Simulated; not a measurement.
# Ti: geometry relaxation (part 2 of 3)

Continued. System: Ti (slab, 16 atoms in the cell). Method: DFT PBE+D3(BJ), scalar-relativistic, plane waves, PAW, no spin polarisation; cutoff 420 eV, 4×4×1 k-mesh, Gaussian smearing of 0.1 eV. The structure derives from an entry of the Crystallography Open Database. The input holds or restrains some coordinates. It belongs to a series of runs on one base structure; here: clean slab, lower planes held.

Geometry of the input (Å; fractional positions):
```
5.7729  0.0000  0.0000
-2.8865  4.9995  0.0000
0.0000  0.0000  22.8611
Ti 0.3333  0.1667  0.3499
Ti 0.3333  0.6667  0.3499
Ti 0.8333  0.1667  0.3499
Ti 0.8333  0.6667  0.3499
Ti 0.1667  0.3333  0.4500
Ti 0.1667  0.8333  0.4500
Ti 0.6667  0.3333  0.4500
Ti 0.6667  0.8333  0.4500
Ti 0.3333  0.1667  0.5500
Ti 0.3333  0.6667  0.5500
Ti 0.8333  0.1667  0.5500
Ti 0.8333  0.6667  0.5500
Ti 0.1667  0.3333  0.6501
Ti 0.1667  0.8333  0.6501
Ti 0.6667  0.3333  0.6501
Ti 0.6667  0.8333  0.6501
```

### Output, continued
```
  k-point 0: bands = ["-53.7088", "-53.6629", "-53.6135", "-53.6135", "-53.6135", "-53.5590", "-53.5590", "-53.5590", "-53.4868", "-53.4076", "-53.3928", "-53.3928", "-53.3928", "-53.3446", "-53.3446", "-53.3446", "-30.2275", "-30.2074", "-30.2074", "-30.2074", "-30.1809", "-30.1809", "-30.1809", "-30.1384", "-30.1371", "-30.1371", "-30.1371", "-30.0731", "-30.0731", "-30.0731", "-29.8798", "-29.8798", "-29.8798", "-29.8110", "-29.8110", "-29.8110", "-29.7604", "-29.7600", "-29.7600", "-29.7600", "-29.7281", "-29.7281", "-29.7281", "-29.6363", "-29.6363", "-29.6363", "-29.6262", "-29.6262", "-29.5856", "-29.5856", "-29.5601", "-29.5601", "-29.5601", "-29.5582", "-29.5582", "-29.5582", "-29.4882", "-29.4755", "-29.4755", "-29.4755", "-29.4327", "-29.4327", "-29.3740", "-29.3740", "-2.7182", "-1.7404", "-0.5428", "0.2184", "0.5409", "0.5409", "0.5409", "0.6804", "0.6804", "0.6804", "0.8935", "0.8935", "0.8935", "1.0703", "1.0703", "1.0703", "1.6217", "1.6217", "1.6217", "1.9822", "1.9822", "1.9822", "2.3724", "2.3724", "2.3724", "2.8546", "3.0916", "3.2209", "3.2209", "3.2209", "3.6005", "3.6380", "3.6943", "3.6943", "3.6943", "3.8352", "3.8352", "3.9000", "3.9000", "3.9000", "3.9038", "3.9038", "4.0064", "4.0064", "4.1629", "4.2593", "4.2593", "4.2593", "4.2871", "4.2871", "4.4505", "4.4505"]
  k-point 1: bands = ["-53.6950", "-53.6479", "-53.6275", "-53.6135", "-53.6135", "-53.5744", "-53.5590", "-53.5590", "-53.4736", "-53.4074", "-53.3979", "-53.3929", "-53.3929", "-53.3531", "-53.3445", "-53.3445", "-30.1983", "-30.1646", "-30.1646", "-30.1411", "-30.1407", "-30.1407", "-30.1245", "-30.1185", "-30.1057", "-30.1057", "-30.0911", "-30.0553", "-30.0553", "-30.0549", "-29.8761", "-29.8761", "-29.8654", "-29.8172", "-29.8172", "-29.7974", "-29.7974", "-29.7914", "-29.7892", "-29.7666", "-29.7666", "-29.7406", "-29.7077", "-29.7046", "-29.6580", "-29.6460", "-29.6376", "-29.6376", "-29.6283", "-29.6069", "-29.6049", "-29.6049", "-29.5420", "-29.5372", "-29.5372", "-29.5327", "-29.5230", "-29.5137", "-29.5137", "-29.4688", "-29.4603", "-29.4520", "-29.4445", "-29.3884", "-2.2767", "-1.3184", "-0.1396", "0.1289", "0.5091", "0.6001", "0.7176", "0.7176", "0.8981", "0.8981", "0.9312", "1.1061", "1.1061", "1.3200", "1.4161", "1.4161", "1.7872", "1.7872", "1.7896", "2.1216", "2.1528", "2.1528", "2.3425", "2.3933", "2.3933", "2.7042", "2.9758", "3.1520", "3.1520", "3.1949", "3.2258", "3.3429", "3.3429", "3.3815", "3.4279", "3.5690", "3.6292", "3.6638", "3.6638", "3.8350", "3.8350", "3.8937", "3.9162", "4.0153", "4.0339", "4.0610", "4.0610", "4.0802", "4.1251", "4.1678", "4.1701", "4.1701"]
  k-point 2: bands = ["-53.6614", "-53.6614", "-53.6135", "-53.6135", "-53.6114", "-53.6114", "-53.5591", "-53.5591", "-53.4411", "-53.4411", "-53.3929", "-53.3929", "-53.3749", "-53.3749", "-53.3445", "-53.3445", "-30.1299", "-30.1299", "-30.1069", "-30.1069", "-30.1007", "-30.1007", "-30.0973", "-30.0973", "-30.0459", "-30.0459", "-30.0395", "-30.0395", "-29.9378", "-29.9378", "-29.9233", "-29.9233", "-29.9001", "-29.9001", "-29.8700", "-29.8700", "-29.7974", "-29.7974", "-29.7601", "-29.7601", "-29.7445", "-29.7445", "-29.6992", "-29.6992", "-29.6935", "-29.6935", "-29.6792", "-29.6792", "-29.6577", "-29.6577", "-29.6145", "-29.6145", "-29.5755", "-29.5755", "-29.5571", "-29.5571", "-29.5302", "-29.5302", "-29.4975", "-29.4975", "-29.4927", "-29.4927", "-29.4240", "-29.4240", "-1.1212", "-1.1212", "-0.2889", "-0.2889", "0.7303", "0.7303", "0.9791", "0.9791", "1.1673", "1.1673", "1.3525", "1.3525", "1.3744", "1.3744", "1.9144", "1.9144", "2.0783", "2.0783", "2.1901", "2.1901", "2.2812", "2.2812", "2.4858", "2.4858", "2.4979", "2.4979", "2.5911", "2.5911", "2.8016", "2.8016", "2.8481", "2.8481", "2.9897", "2.9897", "3.1543", "3.1543", "3.3233", "3.3233", "3.3404", "3.3404", "3.5181", "3.5181", "3.7573", "3.7573", "3.8327", "3.8327", "3.8921", "3.8921", "3.9771", "3.9771", "4.2637", "4.2637"]
  k-point 3: bands = ["-53.6712", "-53.6375", "-53.6375", "-53.6221", "-53.6036", "-53.5853", "-53.5853", "-53.5482", "-53.4507", "-53.4175", "-53.4175", "-53.3824", "-53.3816", "-53.3593", "-53.3593", "-53.3387", "-30.1486", "-30.1051", "-30.1047", "-30.1007", "-30.1007", "-30.0916", "-30.0916", "-30.0883", "-30.0645", "-30.0326", "-30.0254", "-30.0254", "-29.9993", "-29.9993", "-29.9497", "-29.9327", "-29.8794", "-29.8499", "-29.8499", "-29.8324", "-29.8206", "-29.7723", "-29.7643", "-29.7643", "-29.7401", "-29.7401", "-29.7397", "-29.7186", "-29.7064", "-29.7064", "-29.6878", "-29.6681", "-29.6534", "-29.6217", "-29.6209", "-29.6209", "-29.5717", "-29.5516", "-29.5516", "-29.5454", "-29.5441", "-29.5066", "-29.5066", "-29.4897", "-29.4807", "-29.4807", "-29.4761", "-29.4272", "-1.4672", "-0.5717", "-0.1760", "-0.1760", "0.4459", "0.4459", "0.5455", "1.1738", "1.1738", "1.2363", "1.3320", "1.4161", "1.6846", "1.7285", "1.7285", "1.8087", "1.9219", "2.0671", "2.0671", "2.2692", "2.2692", "2.3720", "2.3763", "2.3763", "2.3837", "2.4557", "2.5819", "2.7514", "2.7658", "2.7658", "2.9128", "2.9128", "2.9794", "3.0344", "3.0444", "3.1166", "3.3855", "3.3932", "3.3948", "3.3948", "3.4871", "3.5504", "3.6144", "3.6867", "3.6867", "3.7474", "3.9483", "3.9483", "4.0775", "4.2070", "4.2070", "4.4103"]
--- Relaxed structure (4 steps of the walk, 4 accepted, 0 SCFs on fresh bases) ---
  F+E_penalty+E_count = -39994.77037900 eV   max|allowed force component| = 4.265e-3 eV/Å
  atoms:
    - { symbol: Ti, position: [0.3333333333333333, 0.16666666666666663, 0.3499390573999999] }
    - { symbol: Ti, position: [0.3333333333333333, 0.6666666666666666, 0.3499390573999999] }
    - { symbol: Ti, position: [0.8333333333333331, 0.16666666666666663, 0.3499390573999999] }
    - { symbol: Ti, position: [0.8333333333333333, 0.6666666666666666, 0.3499390573999999] }
    - { symbol: Ti, position: [0.16666666666666666, 0.33333333333333337, 0.4499796857999999] }
    - { symbol: Ti, position: [0.16666666666666663, 0.8333333333333334, 0.4499796857999999] }
    - { symbol: Ti, position: [0.6666666666666665, 0.3333333333333333, 0.4499796857999999] }
    - { symbol: Ti, position: [0.6666666666666665, 0.8333333333333334, 0.4499796857999999] }
    - { symbol: Ti, position: [0.3333333333333333, 0.16666666666666663, 0.5537528896820035] }
    - { symbol: Ti, position: [0.3333333333333333, 0.6666666666666666, 0.5537528896820035] }
    - { symbol: Ti, position: [0.8333333333333331, 0.16666666666666663, 0.5537528896820035] }
    - { symbol: Ti, position: [0.8333333333333333, 0.6666666666666666, 0.5537528896820035] }
    - { symbol: Ti, position: [0.16666666666666666, 0.33333333333333337, 0.6488864325662855] }
    - { symbol: Ti, position: [0.16666666666666663, 0.8333333333333334, 0.6488864325662855] }
    - { symbol: Ti, position: [0.6666666666666665, 0.3333333333333333, 0.6488864325662855] }
    - { symbol: Ti, position: [0.6666666666666665, 0.8333333333333334, 0.6488864325662855] }
```

### Trajectory as extended XYZ (Å, eV, eV/Å), 4 frames, from step=1 to step=4
```
16
Lattice="5.7729 0.0000 0.0000 -2.8865 4.9995 0.0000 0.0000 0.0000 22.8611" Properties=species:S:1:pos:R:3:forces:R:3 step=1 energy=-39994.62798
Ti    1.4432    0.8333    8.0000    0.0000   0.0000   0.4163
Ti    0.0000    3.3330    8.0000    0.0000   0.0000   0.4163
Ti    4.3297    0.8333    8.0000    0.0000   0.0000   0.4163
Ti    2.8865    3.3330    8.0000    0.0000   0.0000   0.4163
Ti    0.0000    1.6665   10.2870    0.0000   0.0000  -0.6595
Ti   -1.4432    4.1663   10.2870    0.0000   0.0000  -0.6595
Ti    2.8865    1.6665   10.2870    0.0000   0.0000  -0.6595
Ti    1.4432    4.1663   10.2870    0.0000   0.0000  -0.6595
Ti    1.4432    0.8333   12.5741    0.0000   0.0000   0.6596
Ti    0.0000    3.3330   12.5741    0.0000   0.0000   0.6596
Ti    4.3297    0.8333   12.5741    0.0000   0.0000   0.6596
Ti    2.8865    3.3330   12.5741    0.0000   0.0000   0.6596
Ti    0.0000    1.6665   14.8611    0.0000   0.0000  -0.4163
Ti   -1.4432    4.1663   14.8611    0.0000   0.0000  -0.4163
Ti    2.8865    1.6665   14.8611    0.0000   0.0000  -0.4163
Ti    1.4432    4.1663   14.8611    0.0000   0.0000  -0.4163
16
Lattice="5.7729 0.0000 0.0000 -2.8865 4.9995 0.0000 0.0000 0.0000 22.8611" Properties=species:S:1:pos:R:3:forces:R:3 step=2 energy=-39994.71265
Ti    1.4432    0.8333    8.0000    0.0000   0.0000   0.5183
Ti    0.0000    3.3330    8.0000    0.0000   0.0000   0.5183
Ti    4.3297    0.8333    8.0000    0.0000   0.0000   0.5183
Ti    2.8865    3.3330    8.0000    0.0000   0.0000   0.5183
Ti    0.0000    1.6665   10.2870    0.0000   0.0000  -0.4854
Ti   -1.4432    4.1663   10.2870    0.0000   0.0000  -0.4854
Ti    2.8865    1.6665   10.2870    0.0000   0.0000  -0.4854
Ti    1.4432    4.1663   10.2870    0.0000   0.0000  -0.4854
Ti    1.4432    0.8333   12.6827    0.0000   0.0000  -0.4339
Ti    0.0000    3.3330   12.6827    0.0000   0.0000  -0.4339
Ti    4.3297    0.8333   12.6827    0.0000   0.0000  -0.4339
Ti    2.8865    3.3330   12.6827    0.0000   0.0000  -0.4339
Ti    0.0000    1.6665   14.7848    0.0000   0.0000   0.4012
Ti   -1.4432    4.1663   14.7848    0.0000   0.0000   0.4012
Ti    2.8865    1.6665   14.7848    0.0000   0.0000   0.4012
Ti    1.4432    4.1663   14.7848    0.0000   0.0000   0.4012
16
Lattice="5.7729 0.0000 0.0000 -2.8865 4.9995 0.0000 0.0000 0.0000 22.8611" Properties=species:S:1:pos:R:3:forces:R:3 step=3 energy=-39994.76991
Ti    1.4432    0.8333    8.0000    0.0000   0.0000   0.4915
Ti    0.0000    3.3330    8.0000    0.0000   0.0000   0.4915
Ti    4.3297    0.8333    8.0000    0.0000   0.0000   0.4915
Ti    2.8865    3.3330    8.0000    0.0000   0.0000   0.4915
Ti    0.0000    1.6665   10.2870    0.0000   0.0000  -0.4782
Ti   -1.4432    4.1663   10.2870    0.0000   0.0000  -0.4782
Ti    2.8865    1.6665   10.2870    0.0000   0.0000  -0.4782
Ti    1.4432    4.1663   10.2870    0.0000   0.0000  -0.4782
Ti    1.4432    0.8333   12.6663    0.0000   0.0000  -0.0416
Ti    0.0000    3.3330   12.6663    0.0000   0.0000  -0.0416
Ti    4.3297    0.8333   12.6663    0.0000   0.0000  -0.0416
Ti    2.8865    3.3330   12.6663    0.0000   0.0000  -0.0416
Ti    0.0000    1.6665   14.8352    0.0000   0.0000   0.0282
Ti   -1.4432    4.1663   14.8352    0.0000   0.0000   0.0282
Ti    2.8865    1.6665   14.8352    0.0000   0.0000   0.0282
Ti    1.4432    4.1663   14.8352    0.0000   0.0000   0.0282
16
Lattice="5.7729 0.0000 0.0000 -2.8865 4.9995 0.0000 0.0000 0.0000 22.8611" Properties=species:S:1:pos:R:3:forces:R:3 step=4 energy=-39994.77038
Ti    1.4432    0.8333    8.0000    0.0000   0.0000   0.4863
Ti    0.0000    3.3330    8.0000    0.0000   0.0000   0.4863
Ti    4.3297    0.8333    8.0000    0.0000   0.0000   0.4863
Ti    2.8865    3.3330    8.0000    0.0000   0.0000   0.4863
Ti    0.0000    1.6665   10.2870    0.0000   0.0000  -0.4915
Ti   -1.4432    4.1663   10.2870    0.0000   0.0000  -0.4915
Ti    2.8865    1.6665   10.2870    0.0000   0.0000  -0.4915
Ti    1.4432    4.1663   10.2870    0.0000   0.0000  -0.4915
Ti    1.4432    0.8333   12.6594    0.0000   0.0000   0.0043
Ti    0.0000    3.3330   12.6594    0.0000   0.0000   0.0043
Ti    4.3297    0.8333   12.6594    0.0000   0.0000   0.0043
Ti    2.8865    3.3330   12.6594    0.0000   0.0000   0.0043
Ti    0.0000    1.6665   14.8343    0.0000   0.0000   0.0009
Ti   -1.4432    4.1663   14.8343    0.0000   0.0000   0.0009
Ti    2.8865    1.6665   14.8343    0.0000   0.0000   0.0009
Ti    1.4432    4.1663   14.8343    0.0000   0.0000   0.0009
```

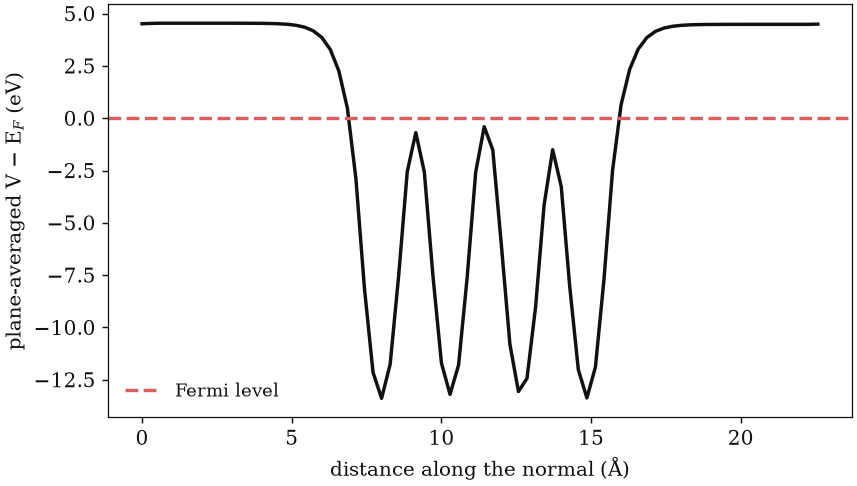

**Figure 1.** Plane average of the electrostatic potential energy of an electron across the cell, from the Fermi level. The vacuum level lies 4.49 eV above the Fermi level on the upper side and 4.54 eV on the lower.

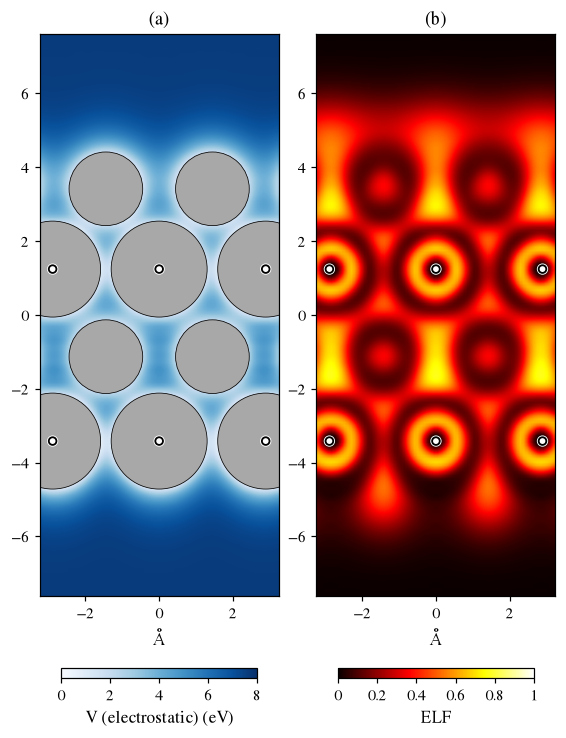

**Figure 2.** (a) electrostatic potential energy of an electron; (b) electron localisation function on the (100) plane of the calculation cell, a cut from vacuum to vacuum. Circles mark the nuclei in the plane (Ti). Grey discs, where drawn, cover atomic cores. Ti–Ti (2.89 Å): the ELF is about 0.25 at the midpoint (no localised pair between them). The strong features right at Ti lie inside the PAW spheres (semicore, d or f shells) and say nothing about bonding. The fields are those of the smooth PAW valence density.

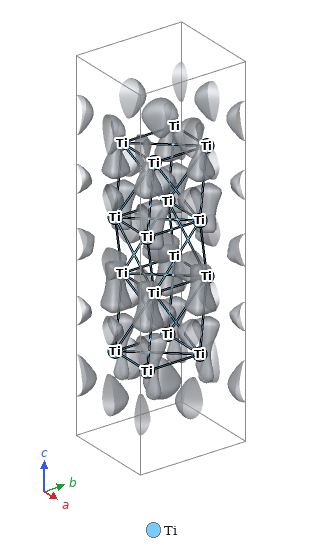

**Figure 3.** Isosurface of the ELF at 0.55 (grey), seen slightly off an axis. Core shells and regions of very low density are left out. Sticks mark near contacts. Along the contacts the grid gives the following. Ti–Ti (2.74 Å): the ELF is about 0.20 at the midpoint; no localised pair between them. Ti–Ti (2.83 Å): the ELF is about 0.20 at the midpoint (no localised pair between them).

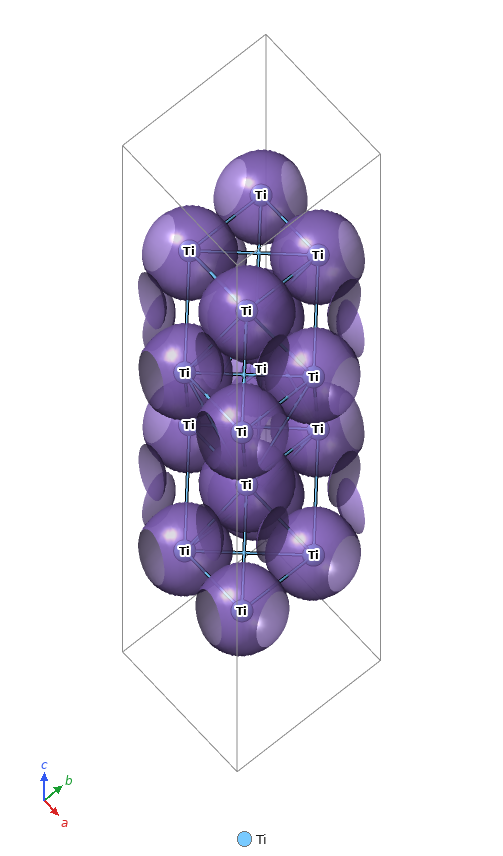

**Figure 4.** Isosurface of the valence electron density at 0.3 e/Å³ (purple), seen at an oblique angle. Sticks mark near contacts. At this value the density breaks into separate islands; it holds about 80 % of the electrons treated as valence (semicore included). It is pinched off along the Ti–Ti (2.74 Å), Ti–Ti (2.83 Å) and Ti–Ti (2.89 Å) contacts. On the grid the lowest density along these lines, outside the cores, is 0.23 e/Å³ (Ti–Ti, 2.74 Å), 0.21 e/Å³ (Ti–Ti, 2.83 Å) and 0.2 e/Å³ (Ti–Ti, 2.89 Å).

This output came from the following input.

Timing: a run of the PBE+D3(BJ) relaxation behind this (16 atoms in its input) took 33 s of wall time on 4 threads of Intel Xeon Platinum 8375C (Ice Lake), with a peak memory of 1.5 GiB. Launch command: `dft run input.yaml --threads 4 --pin off --max-ram 10240MiB --backend cpu --events-out ev --progress --plain --runs-dir out`. The host was shared, and the program was a development build.
